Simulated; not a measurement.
Run report: NaFeO$_{2}$, single-point calculation

System: NaFeO$_{2}$ (R-3m, 4 atoms in the cell).
Method: DFT PBE, scalar-relativistic, plane waves, PAW.

The structure derives from an entry of the Crystallography Open Database. The run did not end well. It belongs to a series of runs on one base structure; here: flat spin spiral, q = 0.75 T.

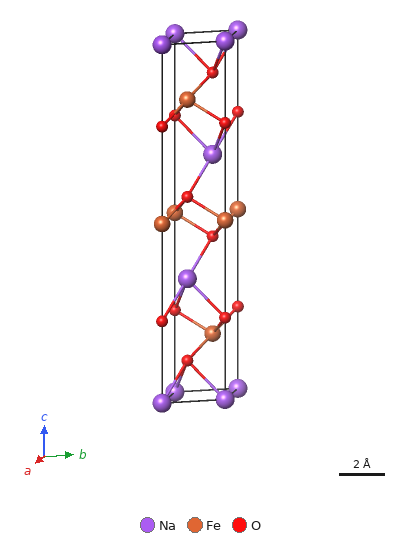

Fig. 1: The structure as given in the input (ball-and-stick view of the cell 3 times as large as that of the calculation, set on its symmetry axes, seen slightly off an axis).

Input
```yaml
crystal:
  lattice:
    - [1.4922295041, 0.8615391059, 5.4340698465]
    - [-1.4922295041, 0.8615391059, 5.4340698465]
    - [0.0, -1.7230782118, 5.4340698465]
  atoms:
    - { symbol: Na, position: [0.0, 0.0, 0.0] }
    - { symbol: Fe, position: [0.5, 0.5, 0.5], spin: 0.98, spin_axis: [1.0, 0.0, 0.0] }
    - { symbol: O, position: [0.2283408052, 0.2283408052, 0.2283408052] }
    - { symbol: O, position: [0.7716591948, 0.7716591948, 0.7716591948] }
basis:
  ecutwfc: 420
  ecutrho_ratio: 4
kpoints:
  mp_grid: { grid: [14, 14, 14] }
hamiltonian:
  xc: pbe
scf:
  occupations: { method: gaussian, width: 0.05 }
output:
  forces: true
  stress: false
  eigenvalues: true
  populations: true
magnetization:
  noncollinear: true
  spin_orbit: false
  spin_spiral: { q: [0.375, 0.375, 0.375] }
```

Run on 4 threads of Arm Neoverse V2, 24 GiB of memory available, shared host.

Run as:
```bash
dft run input.yaml --threads 4 --pin off --max-ram 9216MiB --backend cpu --events-out ev --progress --plain --runs-dir out
```

Log
```
basis.fft_grid_basis auto: the FFT boxes are laid along the combinations [[1, 0, -1], [0, 1, -1], [0, 0, 1]] of the cell's own vectors, 2.984, 2.984 and 5.701 Å long. The dense box has 24×24×45 points. Along the cell's own vectors, as sized, it would have 45×45×45, 3.52 times as many. basis.fft_grid_basis: typed keeps the cell's own vectors: state it where this run's energies or levels are differenced outside the engine with another run's, or held beside a run that keeps those vectors.
Engine: dft, aarch64-unknown-linux-gnu
Pseudopotentials: kind: paw
Pseudopotential: Na, paw, valence charge 9, recommended cutoff 420 eV (normal), Na.paw
Pseudopotential: Fe, paw, valence charge 16, recommended cutoff 420 eV (normal), Fe.paw
Pseudopotential: O, paw, valence charge 6, recommended cutoff 420 eV (normal), O.paw
Functional definition: PBE
  parameter kappa = 0.804
  parameter beta = 0.06672455060314922
  exchange = pbe_x(kappa = kappa, mu = beta*pi^2/3)
  correlation = pbe_c(beta = beta)
Crystal: 4 atoms, lattice volume = 41.917 Å³
Basis set: ecut = 420 eV, 799 PW (Γ), FFT grids on a1−a3, a2−a3, a3, exchange–correlation on 48×48×90 points (8 copies of the dense FFT grid, shifted against one another)
Bands: 46, of which v1, the nominal top of the filled ones, is band 37 counted from 1 (36 counted from 0)
Symmetry: 6 space group operations
k-points: 288 of 2744
Spin spiral: q = (0.375, 0.375, 0.375) of the reciprocal vectors; moments are told in the frame that turns with it, a site's in that at the site
Non-local potential: Na, projectors of the file, l = 0: 3, l = 1: 2, l = 2: 1
Non-local potential: Fe, projectors of the file, l = 0: 3, l = 1: 2, l = 2: 3, l = 3: 1
Non-local potential: O, projectors of the file, l = 0: 2, l = 1: 2, l = 2: 1
PAW form: soft (Blöchl's): semilocal exchange-correlation on the pseudo side does not see the compensation charge
PAW one-centre angular grid: Na, 110 points (default); XC on 64 Gauss nodes
PAW one-centre angular grid: Fe, 590 points (default); XC on 64 Gauss nodes
PAW one-centre angular grid: O, 110 points (default); XC on 64 Gauss nodes
Initial density: superposition of atomic densities (chi_scale 0.1, normalization cell, long waves kept (reshape's long-wave potential 0.17 eV rms))
Starting moments: Σ|m| = 0.98 μB on 1 of 4 sites
Initial wavefunctions: pseudopotential atomic-orbital guess
Functional: x = pbe(κ = 0.804, μ = 0.2195149727645171), c = pbe(β = 0.06672455060314922)
SCF iter   1: F=—  HF=-7104.920131 eV  |F-HF|=—  |Δ(HF+E_count)|=         —  Δρ=2.69e-1  dr2=2.71e1  dr2_m=6.27e-2  ethr=3.10e-3  |M|=8.88e-1 ∫|m|=9.21e-1 μB  |m|>n=0.0e0 m-floor=0.0e0 τ_xc=1.4e-3 mc-row=0.0e0  β_m=0.30  ⟨swp⟩=7.3  Hψ=52893  notcnv=0  defer=25
preconditioner: auto → Kerker (q_TF=auto, 2.672 Å⁻¹)  [metal: Δε(μ)=0.008 eV  Ē_g=14.181 eV  σ=0.050 eV  W_gap=0.09  n_scr=16 (ndim 8)  ℏωp=29.8 eV  f_vac=0.000  D(μ)=2.62/eV (n_scr^D=28)]
spin=Noncollinear: Kerker preconditioning applied to the charge; magnetization (m_x, m_y, m_z) channels mix plain (no charge-response kernel on spin).
SCF iter   2: F=—  HF=-7102.770224 eV  |F-HF|=—  |Δ(HF+E_count)|=    2.15e0  Δρ=1.36e-1  dr2=4.83e0  dr2_m=6.69e-2  ethr=3.10e-3  |M|=9.99e-1 ∫|m|=1.04e0 μB  |m|>n=0.0e0 m-floor=0.0e0 τ_xc=8.6e-4 mc-row=0.0e0  β_m=1.00  ⟨swp⟩=4.7  Hψ=34077  notcnv=0  defer=782
SCF iter   3: F=—  HF=-7102.211574 eV  |F-HF|=—  |Δ(HF+E_count)|=   5.59e-1  Δρ=6.49e-2  dr2=8.22e-1  dr2_m=1.79e-2  ethr=3.10e-3  |M|=9.83e-1 ∫|m|=1.03e0 μB  |m|>n=0.0e0 m-floor=0.0e0 τ_xc=6.6e-3 mc-row=0.0e0  β_m=0.30  ⟨swp⟩=3.0  Hψ=27354  notcnv=0  defer=844
SCF iter   4: F=—  HF=-7102.262613 eV  |F-HF|=—  |Δ(HF+E_count)|=   5.10e-2  Δρ=3.66e-2  dr2=4.57e-1  dr2_m=9.27e-3  ethr=2.22e-3  |M|=9.78e-1 ∫|m|=1.02e0 μB  |m|>n=0.0e0 m-floor=0.0e0 τ_xc=4.3e-3 mc-row=0.0e0  β_m=0.30  ⟨swp⟩=3.0  Hψ=28657  notcnv=0  defer=884
SCF iter   5: F=—  HF=-7102.190274 eV  |F-HF|=—  |Δ(HF+E_count)|=   7.23e-2  Δρ=1.04e-2  dr2=6.08e-2  dr2_m=9.10e-3  ethr=1.24e-3  |M|=9.82e-1 ∫|m|=1.03e0 μB  |m|>n=0.0e0 m-floor=0.0e0 τ_xc=3.1e-3 mc-row=0.0e0  β_m=1.00  ⟨swp⟩=3.0  Hψ=16825  notcnv=0  defer=884
SCF iter   6: F=—  HF=-7102.207900 eV  |F-HF|=—  |Δ(HF+E_count)|=   1.76e-2  Δρ=1.97e-2  dr2=1.57e-1  dr2_m=2.21e-3  ethr=1.64e-4  |M|=9.83e-1 ∫|m|=1.03e0 μB  |m|>n=0.0e0 m-floor=0.0e0 τ_xc=3.0e-3 mc-row=0.0e0  β_m=1.00  ⟨swp⟩=3.0  Hψ=28750  notcnv=0  defer=884
SCF iter   7: F=—  HF=-7102.192779 eV  |F-HF|=—  |Δ(HF+E_count)|=   1.51e-2  Δρ=7.05e-3  dr2=1.30e-2  dr2_m=4.58e-4  ethr=1.64e-4  |M|=9.82e-1 ∫|m|=1.03e0 μB  |m|>n=0.0e0 m-floor=0.0e0 τ_xc=3.1e-3 mc-row=0.0e0  β_m=0.30  ⟨swp⟩=3.0  Hψ=20469  notcnv=0  defer=884
SCF iter   8: F=—  HF=-7102.199560 eV  |F-HF|=—  |Δ(HF+E_count)|=   6.78e-3  Δρ=7.87e-3  dr2=2.15e-2  dr2_m=4.28e-4  ethr=3.51e-5  |M|=9.82e-1 ∫|m|=1.03e0 μB  |m|>n=0.0e0 m-floor=0.0e0 τ_xc=2.3e-3 mc-row=0.0e0  β_m=0.30  ⟨swp⟩=3.0  Hψ=27624  notcnv=0  defer=956
SCF iter   9: F=—  HF=-7102.200943 eV  |F-HF|=—  |Δ(HF+E_count)|=   1.38e-3  Δρ=4.18e-3  dr2=4.73e-3  dr2_m=8.72e-4  ethr=3.51e-5  |M|=9.82e-1 ∫|m|=1.03e0 μB  |m|>n=0.0e0 m-floor=0.0e0 τ_xc=1.7e-3 mc-row=0.0e0  β_m=1.00  ⟨swp⟩=2.6  Hψ=19503  notcnv=0  defer=956
SCF iter  10: F=—  HF=-7102.201881 eV  |F-HF|=—  |Δ(HF+E_count)|=   9.38e-4  Δρ=2.10e-3  dr2=1.28e-3  dr2_m=2.13e-4  ethr=1.28e-5  |M|=9.82e-1 ∫|m|=1.03e0 μB  |m|>n=0.0e0 m-floor=0.0e0 τ_xc=1.9e-3 mc-row=0.0e0  β_m=1.00  ⟨swp⟩=2.8  Hψ=22736  notcnv=0  defer=956
SCF iter  11: F=—  HF=-7102.203495 eV  |F-HF|=—  |Δ(HF+E_count)|=   1.61e-3  Δρ=1.63e-3  dr2=4.84e-4  dr2_m=1.94e-4  ethr=3.46e-6  |M|=9.82e-1 ∫|m|=1.04e0 μB  |m|>n=0.0e0 m-floor=0.0e0 τ_xc=1.7e-3 mc-row=0.0e0  β_m=1.00  ⟨swp⟩=2.0  Hψ=14130  notcnv=0  defer=956
SCF iter  12: F=—  HF=-7102.204856 eV  |F-HF|=—  |Δ(HF+E_count)|=   1.36e-3  Δρ=1.11e-3  dr2=4.17e-4  dr2_m=1.10e-4  ethr=1.31e-6  |M|=9.83e-1 ∫|m|=1.04e0 μB  |m|>n=0.0e0 m-floor=0.0e0 τ_xc=1.6e-3 mc-row=0.0e0  β_m=1.00  ⟨swp⟩=2.0  Hψ=23138  notcnv=0  defer=956
SCF iter  13: F=—  HF=-7102.205692 eV  |F-HF|=—  |Δ(HF+E_count)|=   8.36e-4  Δρ=7.52e-4  dr2=4.68e-5  dr2_m=1.08e-4  ethr=1.13e-6  |M|=9.82e-1 ∫|m|=1.04e0 μB  |m|>n=0.0e0 m-floor=0.0e0 τ_xc=1.4e-3 mc-row=0.0e0  β_m=1.00  ⟨swp⟩=2.0  Hψ=13598  notcnv=0  defer=956
SCF iter  14: F=—  HF=-7102.206362 eV  |F-HF|=—  |Δ(HF+E_count)|=   6.70e-4  Δρ=6.54e-4  dr2=2.24e-5  dr2_m=7.49e-5  ethr=1.27e-7  |M|=9.82e-1 ∫|m|=1.04e0 μB  |m|>n=0.0e0 m-floor=0.0e0 τ_xc=1.3e-3 mc-row=0.0e0  β_m=0.30  ⟨swp⟩=2.0  Hψ=23289  notcnv=0  defer=956
Mixer restart at iter 14: flushing history
spin-set hold released at iteration 14 (site moments contracting): the magnetisation degrees of freedom join the quasi-Newton model from the next iteration; the mixer history was flushed
SCF iter  15: F=—  HF=-7102.206958 eV  |F-HF|=—  |Δ(HF+E_count)|=   5.95e-4  Δρ=8.67e-4  dr2=4.97e-5  dr2_m=1.02e-4  ethr=6.04e-8  |M|=9.83e-1 ∫|m|=1.04e0 μB  |m|>n=0.0e0 m-floor=0.0e0 τ_xc=1.1e-3 mc-row=0.0e0  β_m=0.60  ⟨swp⟩=2.0  Hψ=23495  notcnv=0  defer=950
SCF iter  16: F=—  HF=-7102.208089 eV  |F-HF|=—  |Δ(HF+E_count)|=   1.13e-3  Δρ=1.10e-3  dr2=8.65e-5  dr2_m=1.23e-4  ethr=6.04e-8  |M|=9.83e-1 ∫|m|=1.04e0 μB  |m|>n=0.0e0 m-floor=0.0e0 τ_xc=7.8e-4 mc-row=0.0e0  β_m=0.64  ⟨swp⟩=3.0  Hψ=24043  notcnv=0  defer=950
SCF iter  17: F=—  HF=-7102.208664 eV  |F-HF|=—  |Δ(HF+E_count)|=   5.75e-4  Δρ=1.32e-3  dr2=5.36e-4  dr2_m=4.62e-5  ethr=6.04e-8  |M|=9.83e-1 ∫|m|=1.04e0 μB  |m|>n=0.0e0 m-floor=0.0e0 τ_xc=7.8e-4 mc-row=0.0e0  β_m=0.65  ⟨swp⟩=3.0  Hψ=24849  notcnv=0  defer=938
```

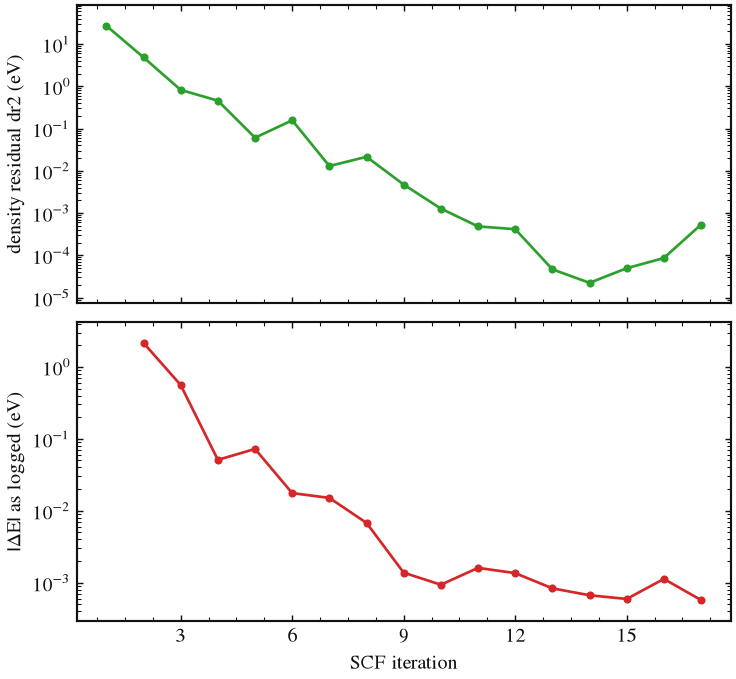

Fig. 2: Convergence of the self-consistent field: density residual dr2 and size of the energy change against the SCF iteration. The run ended after 17 iterations.

```
Error: SIGTERM received: cancelled by the caller after 17 completed SCF iterations
```

Outcome

| quantity | value |
| --- | --- |
| outcome | stopped at the time limit |
| space group (tolerance 0.01 Å) | R-3m (166) |
| wall time | 80 s (CPU time 5.3 min) |
| peak memory | 1.1 GiB |

The run was cut off by its time limit, so the output is incomplete.
